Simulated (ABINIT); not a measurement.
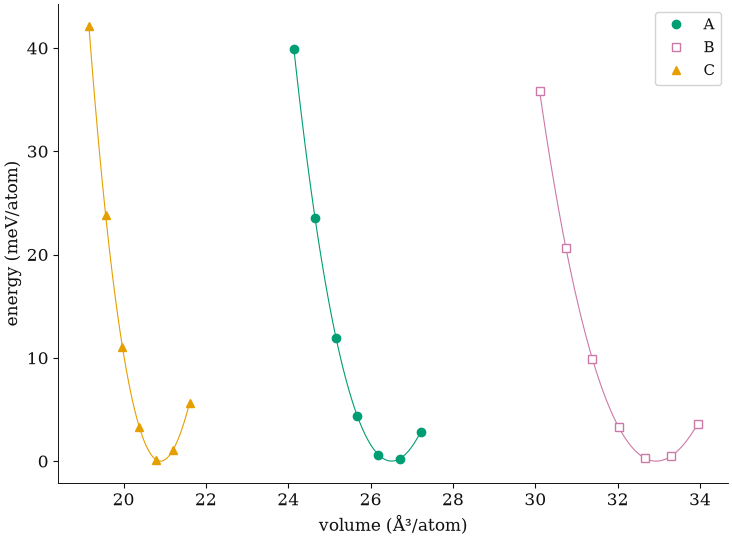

Plotted: energy against volume, with one curve for each compound, for AlGaP₂, Cd₂TeSe and ZnCdSe₂ (all in space group P-4m2 (No. 115)). The labels are replaced by letters.

How it was computed, with ABINIT 10.8.3: plane-wave DFT, no spin polarisation; energies at scaled volumes of the given cell, shape and fractions fixed, counted from the fit's minimum, third-order Birch-Murnaghan fit. Level: PBE.

occupations Fermi–Dirac; smearing width 0.05 eV; potentials JTH PAW PBE v2.0.

Q: Which letter stands for which compound?

A: A: ZnCdSe2; B: Cd2TeSe; C: AlGaP2.

Limits of the calculation: pressures at fixed basis lie under the slope of the energies; the atomic fractions, and in a volume scan the shape, are frozen while scaling, which makes layered, chain and framework solids too stiff.

Time and hardware: 3 timed runs behind this (PBE equation of state; inputs of 4 atoms) took 3.8 to 25 min of wall time each, on one thread of Arm Neoverse V1 or Intel Xeon Platinum 8259CL (Skylake/Cascade Lake). The hosts were shared with other jobs, which can slow a run.
